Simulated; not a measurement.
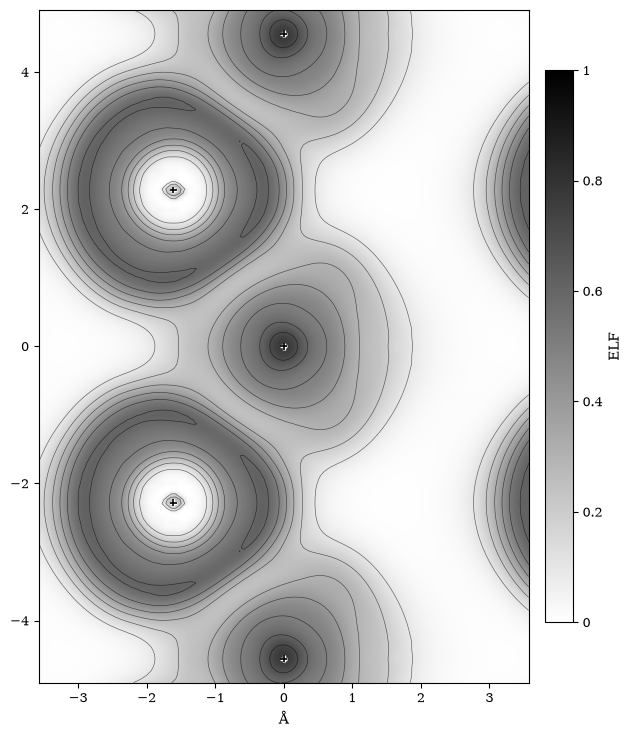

The ELF on a plane through atoms (crosses mark nuclei in the plane).

These are results of an electronic-structure code, DFT PBEsol, scalar-relativistic, plane waves, PAW, not measurements.

Candidates:
A. Al$_{2}$Cu, a = 2.85 Å, b = 4.08 Å, c = 12.10 Å, α = 90.00°, β = 90.00°, γ = 90.00°. Space group Pmm2; a cell that goes back to a database of computed crystals (as listed there, or changed since), not necessarily the ambient phase; not relaxed (largest force 1.0 eV/Å); computed without spin polarisation.
B. HgTe, a = 6.45 Å, b = 6.45 Å, c = 6.45 Å, α = 90.00°, β = 90.00°, γ = 90.00°. Space group F-43m.
C. Ti$_{2}$C, a = 3.08 Å, b = 3.08 Å, c = 14.44 Å, α = 90.00°, β = 90.00°, γ = 120.00°. Space group R-3m; a cell that goes back to a database of computed crystals (as listed there, or changed since), not necessarily the ambient phase; computed pressure about −5 GPa in this cell; computed without spin polarisation.

Q: Which candidate gave the map?

A: Candidate B: HgTe on the (101) plane of the conventional cell, which holds Hg and Te. Hg–Te (2.79 Å): the ELF is about 0.40 at the midpoint and 0.25 at its lowest between the atoms: no localised pair shows between them.

Timing: 3 timed runs behind this (PBEsol single point; inputs of 2 to 9 atoms) took 19 to 53 s of wall time each, on 1 to 2 threads of Arm Neoverse V1 or Intel Xeon at 2.7 GHz. Launch command of the longest: `dft run input.yaml --threads 1 --pin off --max-ram 2560MiB --backend cpu --events-out ev --progress --plain --runs-dir out`. The hosts were shared, and the program was a development build.
